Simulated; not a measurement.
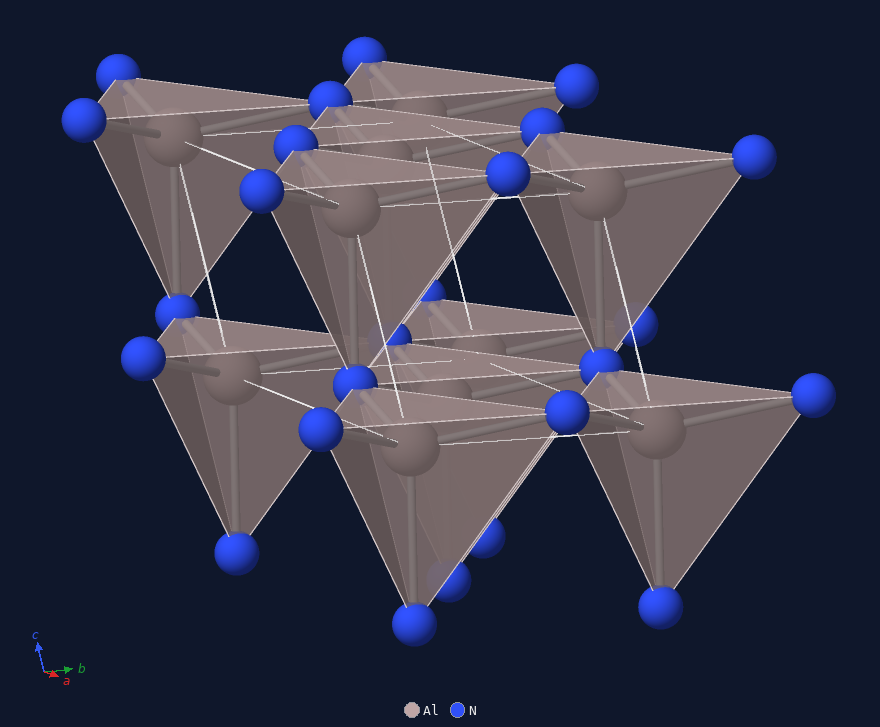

View slightly off an axis, drawn as a polyhedral model. The frame is the conventional unit cell; atoms at its boundary are shown with their periodic copies. Some neighbours outside the box are added.

AlN, space group Cm (No. 8), a = 5.35 Å, b = 3.09 Å, c = 3.09 Å, α = 90.00°, β = 125.26°, γ = 90.00°.

The calculation: unnamed code, DFT PBE, scalar-relativistic, plane waves, PAW, with an energy cutoff of 420 eV, k-points about 0.25 Å⁻¹ apart, Gaussian smearing of 0.05 eV, no spin polarisation.

### Does it come out as a metal, or with a gap?

A semiconductor at this level, with a gap of 2.78 eV on the k-mesh (the true edges may lie between mesh points, so the gap can be somewhat smaller).

### What pressure does the calculation give for this cell?

The computed pressure is 10.6 GPa (compressed: it would expand). The stress isn't hydrostatic: its largest component is 13.9 GPa in size.

The structure was taken from a structure listed in the Materials Project. The cell was then strained or its atoms displaced on purpose. It went into a calculation with the program.

At this level of theory the cell isn't at rest (compressed, at 11 GPa and force components up to 2.4 eV/Å), so its distances can differ from those at equilibrium, the more so the softer the solid.

Run time: the PBE single point behind this (2 atoms in its input) took 3.7 s (wall time) on one thread (processor not recorded). The program was a development build.
